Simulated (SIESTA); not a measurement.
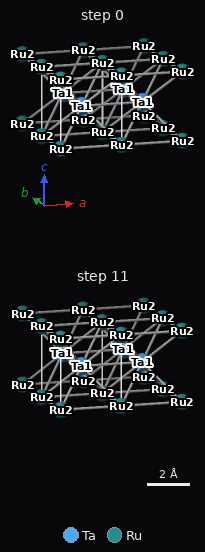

The structure of a crystal of TaRu (set up in P4/mmm) before (top) and after (bottom) a relaxation, at one scale.

A ball-and-stick model of the cell of the calculation, repeated 2 × 2 × 1 with one cell outlined, seen slightly off an axis.

The run lets cell and atoms move.

These are results of Kohn-Sham DFT of a periodic cell, PBE, PseudoDojo 0.4 standard, converted to PSML in SIESTA, not measurements.

Input file:
```
SystemName                      TaRu
SystemLabel                     TaRu
NumberOfSpecies                 2
NumberOfAtoms                   2
%block ChemicalSpeciesLabel
  1  73 Ta
  2  44 Ru
%endblock ChemicalSpeciesLabel

LatticeConstant                 1.0 Ang
%block LatticeVectors
     3.0530000000     0.0000000000     0.0000000000
     0.0000000000     3.0530000000     0.0000000000
     0.0000000000     0.0000000000     3.3890000000
%endblock LatticeVectors
AtomicCoordinatesFormat         Ang
%block AtomicCoordinatesAndAtomicSpecies
     1.5265000000     1.5265000000     1.6945000000  1
     0.0000000000     0.0000000000     0.0000000000  2
%endblock AtomicCoordinatesAndAtomicSpecies

%block kgrid.MonkhorstPack
    5   0   0  0.0
    0   5   0  0.0
    0   0   4  0.0
%endblock kgrid.MonkhorstPack
XC.Functional                   GGA
XC.Authors                      PBE
PAO.BasisSize                   DZP
PAO.EnergyShift                 0.003 Ry
Mesh.Cutoff                     800 Ry
OccupationFunction              FD
ElectronicTemperature           0.05 eV
MaxSCFIterations                120
SCF.MustConverge                false
SCF.Mixer.Method                Pulay
SCF.Mixer.Weight                0.25
SCF.Mixer.History               8
SCF.DM.Tolerance                5.0e-05
SCF.H.Tolerance                 1.0e-03 eV
WriteForces                     true
Charge.Mulliken                 end
MD.TypeOfRun                    CG
MD.Steps                        40
MD.MaxForceTol                  0.01 eV/Ang
MD.MaxDispl                     0.1 Ang
WriteCoorStep                   true
AtomCoorFormatOut               Fractional
MD.VariableCell                 true
MD.MaxStressTol                 0.1 GPa
%block PAO.Basis
  Ta 5
  n=5 0 2
    3.138 0.000
  n=6 0 2
    7.733 0.000
  n=5 1 2
    3.782 0.000
  n=6 1 1
    7.733
  n=5 2 2
    7.181 0.000
  Ru 5
  n=4 0 2
    2.997 0.000
  n=5 0 2
    8.634 0.000
  n=4 1 2
    3.435 0.000
  n=5 1 1
    8.634
  n=4 2 2
    5.937 0.000
%endblock PAO.Basis
```

Command:
```bash
siesta < TaRu.fdf > TaRu.out 2>&1
```

**Summarise the run.**

The run was cut off at its time limit before the relaxation converged, so the last structure is only a point on the way. The energy falls by 14.5 meV per cell of the calculation in 11 geometry steps. Pressure: 5.42 GPa at the start and 0.20 GPa at the end. The atoms keep their places relative to the cell (all moves are under 0.005 Å). Cell: a = b 3.053 → 3.041 Å (−0.4 %), c 3.389 → 3.477 Å (+2.6 %). Volume +1.8 %. Among the contacts that change: Ta1–Ta1 3.389 → 3.477 Å, Ta1–Ru2 2.744 → 2.765 Å, Ta1–Ta1 (another image) 3.053 → 3.041 Å, Ru2–Ru2 3.053 → 3.041 Å. The space group stays P4/mmm (No. 123).

Limits of the set-up: the k-point mesh may be coarse for a cell with partly filled bands.

Time and hardware: the PBE cell relaxation behind this (2 atoms in its input) was stopped at its time limit after 19 min of wall time on one thread of Intel Xeon Platinum 8488C (Sapphire Rapids). The host was shared with other jobs.
